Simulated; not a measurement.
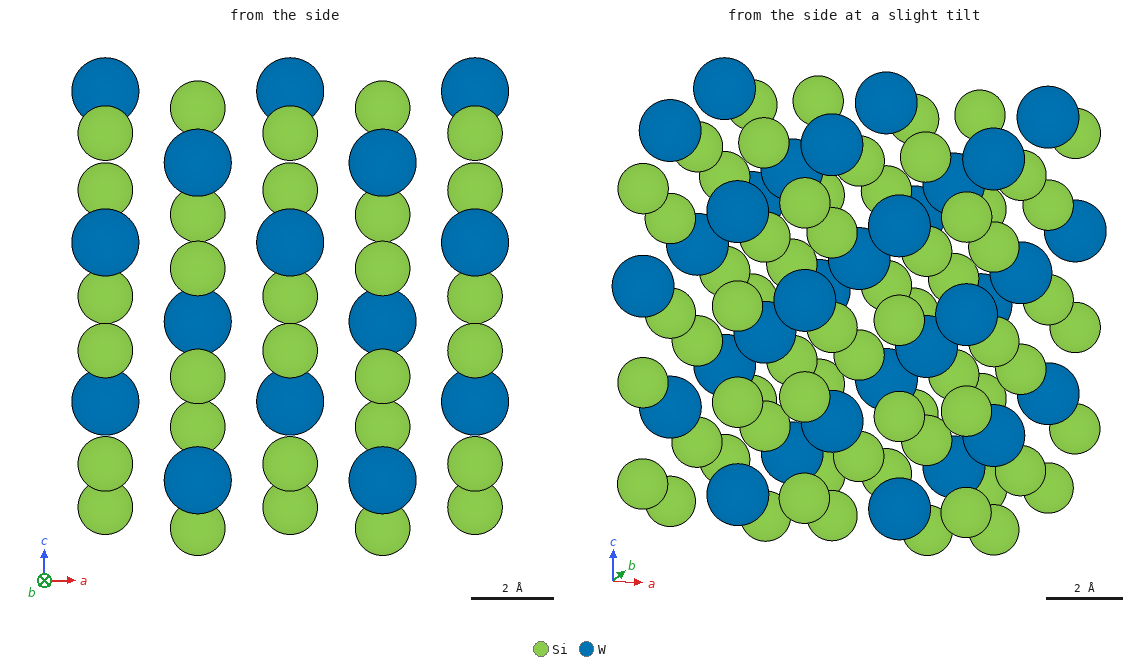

A spheres-only picture of a periodic slab, seen from the side and from the side at a slight tilt. The surface normal points up in side views; the vacuum is left out. 2×2 cells are drawn in the plane, with atoms at the edges repeated.

The cell holds 12 Si, 6 W. The slab was cut from bulk Si2W (I4/mmm).

### What is the thickness of the slab?

About 11 Å from the lowest to the highest atom.

### What is the orientation of the surface?

(1 1 2).

All computed values are from DFT r2SCAN, scalar-relativistic, plane waves, PAW. Settings: E_cut = 500 eV, an 8×8×1 mesh of k-points, Gaussian smearing of 0.1 eV, no spin polarisation.

### What work functions does the calculation give?

3.63 eV at the top and 4.53 eV at the bottom.

It goes back to a structure as deposited in the Crystallography Open Database, from which, or from its relaxed cell, a slab was cut. The atoms were relaxed in a fixed cell with DFT r2SCAN, scalar-relativistic, plane waves, PAW.

The r2SCAN relaxation behind this (18 atoms in its input) took 9 min on 4 threads of Intel Xeon Platinum 8259CL (Skylake/Cascade Lake), with a peak memory of 3.2 GiB. The host was shared, and the program was a development build.
